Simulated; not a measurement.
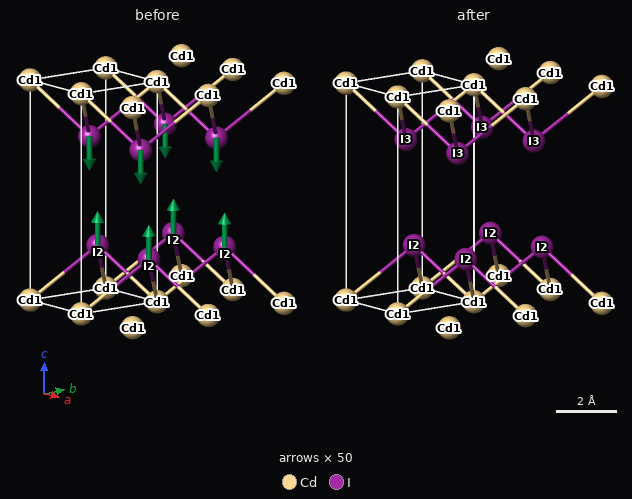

The structure of a crystal of CdI2 (built on the CdI2-type type) before (left) and after (right) a relaxation, at one scale. The green arrows give the displacements (the part carried along by the change of the cell is left out), magnified 50 times.

Style: ball-and-stick. Shown: the cell of the calculation, repeated 2 × 2 × 1 with one cell outlined, slightly off an axis.

Case: volume 38.698 Å^3/atom.

These are results of DFT r2SCAN, scalar-relativistic, plane waves, PAW, not measurements.

Input file:
```yaml
crystal:
  lattice:
    - [4.2598182327, 0.0, 0.0]
    - [-2.1299091163, 3.689110805, 0.0]
    - [0.0, 0.0, 7.3875150953]
  atoms:
    - { symbol: Cd, position: [0.0, 0.0, 0.0] }
    - { symbol: I, position: [0.3333333333, 0.6666666667, 0.2326182368] }
    - { symbol: I, position: [0.6666666667, 0.3333333333, 0.7673817632] }
basis:
  ecutwfc: 500
  ecutrho_ratio: 4
kpoints:
  mp_grid: { grid: [6, 6, 4] }
hamiltonian:
  xc: r2scan
scf:
  occupations: { method: gaussian, width: 0.05 }
output:
  forces: true
  stress: true
  eigenvalues: true
relax:
  f_tol: 0.01
  max_steps: 40
  cell: { stress_tol: 0.1, fix: [volume] }
```

Launched with:
```bash
dft run input.yaml --threads 4 --pin off --max-ram 7168MiB --backend cpu --events-out ev --progress --plain --runs-dir out
```

Q: What changed between the two?

A: The largest moves relative to the cell, 0.023 Å, are those of I2 and I3. I3 goes along −c. Cd stays in place. The drawn cell changes at constant volume: a = b 4.260 → 4.290 Å (+0.7 %), c 7.388 → 7.283 Å (−1.4 %). Some distances before and after: Cd1–I2 3.000 → 3.014 Å. The space group stays P-3m1 (No. 164). Over 2 accepted moves (3 points after the start) the energy falls by 3.4 meV per cell of the calculation. The largest force component goes from 0.061 to 0.0073 eV/Å. The pressure goes from 0.33 to −0.09 GPa. The SCF was repeated once at an unchanged geometry on a basis and grid sized afresh for the cell, which shifted the energy by less than 0.05 meV per cell of the calculation at most.

Limits of the set-up: layers or molecules are held without a dispersion correction, so their spacing is unreliable.

The r2SCAN fixed-volume relaxation behind this (3 atoms in its input) took 13 s (wall time) on 4 threads of Arm Neoverse V2, with a peak memory of 0.69 GiB. The host was shared with other jobs. The program was a development build.
